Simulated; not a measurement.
# Run report: CoO, single-point calculation (part 2 of 2)

Continued. System: CoO (Fm-3m, 4 atoms in the cell). Method: DFT PBE+U, scalar-relativistic, plane waves, PAW, Ueff = 3.3 eV on Co d, spin-polarised; cutoff 420 eV, 5×5×3 k-mesh, Gaussian smearing of 0.05 eV, collinear spins. The structure derives from an entry of the Crystallography Open Database.

Geometry of the input (Å; fractional positions):
```
0.0000  2.1315  -2.1315
0.0000  2.1315  2.1315
4.2630  0.0000  0.0000
Co 0.0000  0.0000  0.0000
O  0.0000  1.0000  0.5000
Co 0.5000  0.5000  0.5000
O  0.5000  1.5000  1.0000
```

## Log, continued
```
SCF iter   1: F=—  HF=-11382.756778 eV  |F-HF|=—  |Δ(HF+E_count)|=         —  Δρ=7.01e-6 (↑7.01e-6 ↓7.01e-6)  dr2=3.12e-8  dr2_m=9.65e-10  M=0.000 μB ∫|m|=5.716 μB  β_m=0.30  ethr=6.78e-11  ⟨swp⟩=2.0  Hψ=5266  notcnv=0
preconditioner: auto → none  [insulator: Δε(μ)=1.627 eV  Ē_g=13.322 eV  σ=0.050 eV  W_gap=1.00  n_scr=14 (ndim 8)  ℏωp=32.7 eV  f_vac=0.000  D(μ)=0.00/eV (n_scr^D=0)  ε∞_Penn≈7.0]
SCF iter   2: F=-11382.756778 eV  HF=-11382.756778 eV  |F-HF|=7.06e-10  |Δ(HF+E_count)|=   1.18e-8  Δρ=2.23e-6 (↑2.23e-6 ↓2.23e-6)  dr2=1.72e-9  dr2_m=6.34e-10  M=0.000 μB ∫|m|=5.716 μB  ethr=6.78e-11  ⟨swp⟩=5.0  Hψ=5058  notcnv=0
SCF 3 converged in 2 iterations: F = -11382.756778 eV  dr2 = 1.72e-9
  greatest PAW one-centre occupation: 1.004 electrons in one spin orbital (limit 2), on the Co atom at site 0 (counted from 0), in its partial waves of l = 1
Symmetry: 2 space group operations
k-points: 38 of 75
the translation (0.5, 0.5, 0.5) carries every atom to within crystal.symmetry.tolerance of an atom of its element with the starting moment reversed, but both spin channels are solved: the run starts from a saved state that isn't shown to keep it, or this solve from the single point that its walk made first
iter 1 solved again at ethr=3.74e-12 eV; its pass at ethr=2.17e-6 eV (dr2=1.72e-9 eV) is discarded
SCF iter   1: F=—  HF=-11382.756778 eV  |F-HF|=—  |Δ(HF+E_count)|=         —  Δρ=2.23e-6 (↑2.23e-6 ↓2.23e-6)  dr2=1.72e-9  dr2_m=6.34e-10  M=0.000 μB ∫|m|=5.716 μB  ethr=3.74e-12  ⟨swp⟩=1.0  Hψ=10938  notcnv=0
SCF iter   2: F=—  HF=-11382.756777 eV  |F-HF|=—  |Δ(HF+E_count)|=   1.03e-6  Δρ=4.11e-5 (↑4.11e-5 ↓4.10e-5)  dr2=9.62e-7  dr2_m=1.29e-7  M=0.000 μB ∫|m|=5.716 μB  ethr=2.17e-6  ⟨swp⟩=1.0  Hψ=7344  notcnv=0
SCF iter   3: F=—  HF=-11382.756778 eV  |F-HF|=—  |Δ(HF+E_count)|=   1.05e-6  Δρ=6.50e-6 (↑6.50e-6 ↓6.48e-6)  dr2=4.02e-8  dr2_m=4.63e-10  M=0.000 μB ∫|m|=5.716 μB  ethr=2.17e-10  ⟨swp⟩=1.5  Hψ=5472  notcnv=0
SCF iter   4: F=-11382.756778 eV  HF=-11382.756778 eV  |F-HF|=1.29e-10  |Δ(HF+E_count)|=   7.30e-9  Δρ=5.87e-7 (↑5.87e-7 ↓5.79e-7)  dr2=2.37e-10  dr2_m=1.76e-11  M=0.000 μB ∫|m|=5.716 μB  ethr=1.10e-10  ⟨swp⟩=1.0  Hψ=5168  notcnv=0
SCF converged after 2 iterations
Stability not told: the lowest value that the SCF's own minimisation read on its close, 5.6e-2 (residual 5.2e-4), is positive but too near zero to vouch for directions that it does not look along: no lower mode is shown, and none is ruled out
Magnetization: 0.0000 μB (23.0000 up, 23.0000 down)
Absolute magnetization: 5.7167 μB (∫|ρ↑−ρ↓|, with the PAW one-centre terms)
Spin contamination: 2.9927 ħ² per cell (⟨S²⟩ above its minimum at these occupations)
Per-site moments (μB) at R_I (Å): [(2.5923537801896623, 0.87924375), (-0.07883126392526327, 0.87924375), (-2.592353776298873, 0.87924375), (0.07883125838294423, 0.87924375)]
Free energy (F): -11382.756778 eV
Harris-Foulkes:  -11382.756778 eV  (|F-HF|=7.06e-10)
Internal energy: -11382.756778 eV  (E = F + TS)
E sigma→0 (E₀):  -11382.756778 eV
Fermi energy:    14.201274 eV
--- Per-component energies (eV) ---
  E_band       = -635.627836
  E_kinetic    = 1234.542136
  E_local      = -6871.078550  (includes V_loc(G=0)·N_el)
  E_nonlocal   = 1029.517460
  E_hartree    = 2819.301848
  E_xc         = -457.648602
  E_vxc        = -588.067934  (∫ρ·V_xc dr)
  E_hubbard    = 0.999339  (on-site DFT+U / exact-exchange correction)
  E_vhub       = -22.016537  (the Hubbard potential's part of the band-sum identity)
  E_paw        = -3354.265348  (= ΣΔE_a)
  E_vpaw       = -1057.130796  (= ΣTr[D̂ρ^β])
  E_aug_tail   = 0.005071  (compensation charges beyond the density's cutoff)
  E_ewald      = -5784.130132
  E_smearing   = -0.000000  (= −TS)
  E_closure    = -0.000000  (closes the sum)
  Σ components = -11382.756778   (vs F -11382.756778, Δ=0.00e0)
--- Forces (eV/Å), atoms counted from 1 ---
  atom   1  Co     0.00000000     0.00000000     0.00000000
  atom   2  O      0.00000000     0.00000000     0.00000000
  atom   3  Co     0.00000000     0.00000000    -0.00000000
  atom   4  O      0.00000000     0.00000000     0.00000000
  max |Σ_I F_I| component: 7.89e-30 eV/Å
--- Stress (GPa, compression-positive) ---
        8.713063       0.667857      -0.667857
        0.667742       8.241743       0.645001
       -0.667742       0.645001       8.241743
  P = ⅓ Tr σ = 8.3988 GPa (83.988 kbar)
--- Band table (eV; the first three rows and the last of 48) ---
  k-point 0 ↑: bands = ["-83.3053", "-80.0401", "-47.0989", "-46.3221", "-46.3054", "-43.5654", "-43.2948", "-43.2816", "-5.8696", "-4.5770", "7.4074", "7.9770", "8.8489", "9.1445", "9.3187", "9.6676", "9.9871", "10.0013", "10.6762", "11.2730", "11.2908", "11.2985", "11.5101", "15.0144", "15.0978", "15.4533", "15.6439", "20.0575", "23.9931", "25.7277", "29.7716", "29.8377"]
  k-point 1 ↑: bands = ["-83.3054", "-80.0401", "-47.0990", "-46.3222", "-46.3054", "-43.5656", "-43.2952", "-43.2818", "-5.5146", "-4.8332", "6.8262", "7.9517", "8.5078", "8.8493", "9.0644", "9.2956", "9.8934", "10.0349", "10.9033", "11.0410", "11.3184", "11.4358", "12.0356", "15.1768", "15.4617", "15.7850", "17.5809", "20.2086", "24.6870", "26.1755", "27.9303", "29.5235"]
  k-point 2 ↑: bands = ["-83.3049", "-80.0398", "-47.0984", "-46.3216", "-46.3121", "-43.5647", "-43.2943", "-43.2896", "-5.5936", "-4.5079", "7.4713", "7.5269", "7.9078", "8.6514", "8.9485", "9.2874", "9.4201", "10.1772", "10.6383", "11.2394", "11.4914", "11.8452", "12.0479", "15.1554", "15.7138", "16.1507", "16.8126", "21.1473", "23.9510", "24.4232", "27.7135", "29.2822"]
  k-point 23 ↓: bands = ["-83.3033", "-80.0380", "-47.1081", "-46.3255", "-46.3208", "-43.5763", "-43.2998", "-43.2996", "-4.6645", "-4.3704", "7.0722", "7.2583", "7.4801", "7.5741", "8.0927", "9.4360", "9.7553", "9.8806", "10.3593", "10.6097", "11.7795", "11.9463", "12.0093", "15.4861", "15.9980", "16.6222", "21.2692", "22.1070", "23.6695", "23.7758", "23.9857", "24.6670"]
Occupation matrices written to [file]
--- Löwdin populations: 4 sites ---
  site symbol       q [e]    m [muB]
     0     Co     15.7993     2.6967
     1      O      7.0729    -0.1002
     2     Co     15.7993    -2.6967
     3      O      7.0729     0.1002
  spilling = 0.005556 (of n_electrons = 46.000000)
--- Occupation matrices: 2 shells (run DFT+U table (all-electron-ortho-atomic); ε = 8.38e-3) ---
  Co0 d_3D: site group Oh (m-3m); on the run's cell D4h (4/mmm)
  Co0 d_3D up     Tr n = 4.9841  λ = 0.996 0.996 0.996 0.997 0.999  [5× z2 0.20 (T2g 0.60) T2g(0.60)/Eg(0.40)]
  Co0 d_3D dn     Tr n = 2.2932  λ = 0.052 0.126 0.130 0.991 0.995  [xz 0.33 (T2g 1.00) T2g(1.00)/Eg(0.67) | 2× z2 0.48 (Eg 0.96) Eg(0.96)/B2g(0.48) | 2× yz 0.32 (T2g 0.96) T2g(0.96)/Eg(0.64)]
  Co2 d_3D: site group Oh (m-3m); on the run's cell D4h (4/mmm)
  Co2 d_3D up     Tr n = 2.2932  λ = 0.052 0.126 0.130 0.991 0.995  [xz 0.33 (T2g 1.00) T2g(1.00)/Eg(0.67) | 2× z2 0.48 (Eg 0.96) Eg(0.96)/B2g(0.48) | 2× yz 0.32 (T2g 0.96) T2g(0.96)/Eg(0.64)]
  Co2 d_3D dn     Tr n = 4.9841  λ = 0.996 0.996 0.996 0.997 0.999  [5× z2 0.20 (T2g 0.60) T2g(0.60)/Eg(0.40)]
  Tr n, λ and their labels are of the run-group-symmetrised matrices; stabiliser: 8 of 64 elements of G0×{1,Θ} (closed), max defect 1.8e-7 at τ = 1.8e-3
```

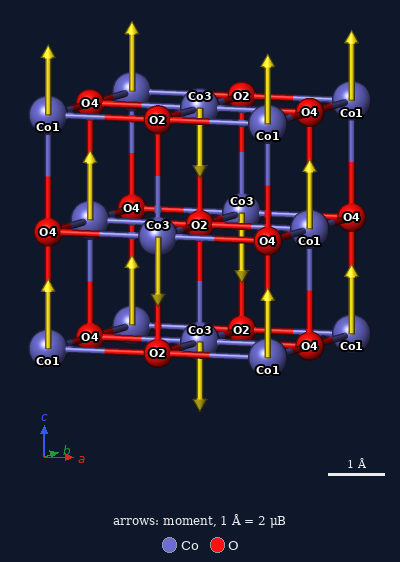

Magnetic moments of the sites as yellow arrows (ball-and-stick view of the cell 2 times as large as that of the calculation, set on its symmetry axes, seen slightly off an axis; atoms are numbered from 1 in the order of the input); small moments hardly show. The run is collinear, so the axis drawn is arbitrary. Site moments: Co1 (2.59 μB); Co3 (−2.59 μB); O2 (−0.08 μB); O4 (0.08 μB). They are counted near the atoms and needn't add up to the moment of the cell.

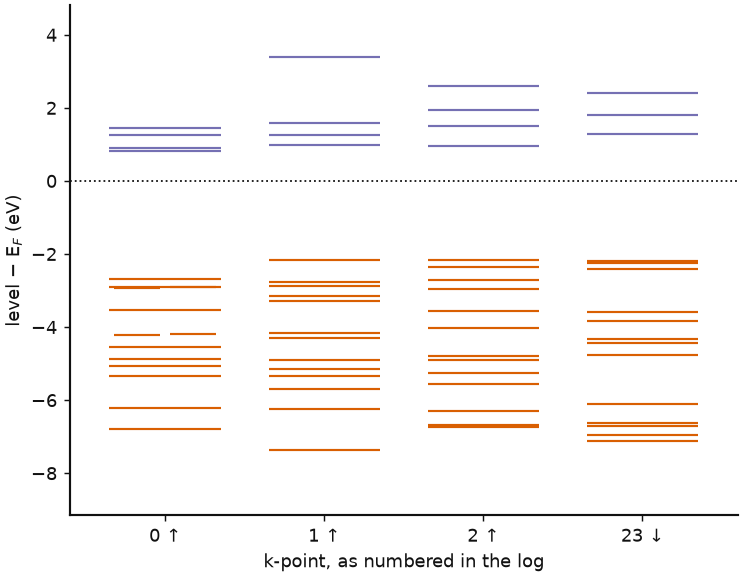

Kohn–Sham levels near the Fermi level (dotted) at the few k-points that the log prints; levels within 0.02 eV of each other stand side by side. Among these points the highest filled and lowest empty levels are 2.97 eV apart; the gap on the full mesh, 1.63 eV, has an edge at a point that isn't printed.

## Summary

| quantity | value |
| --- | --- |
| outcome | converged |
| space group (tolerance 0.01 Å) | Fm-3m (225) |
| electrons treated | 46 |
| free energy | −11382.7568 eV |
| Fermi energy | 14.201 eV |
| gap on the k-point mesh | 1.63 eV |
| net moment of the cell | 0.00 μB |
| integrated absolute moment | 5.72 μB |
| pressure | 8.40 GPa |
| largest force (length of the vector) | under 0.001 eV/Å |
| wall time | 18 s (CPU time 69 s) |
| peak memory | 0.58 GiB |

Warnings of the run: no lower state was ruled out. The cell is under a pressure of 8.4 GPa at this level, so it is not at its volume of zero pressure.

Hardware used: 4 threads of Arm Neoverse V1. The host was shared with other jobs. The program was a development build.
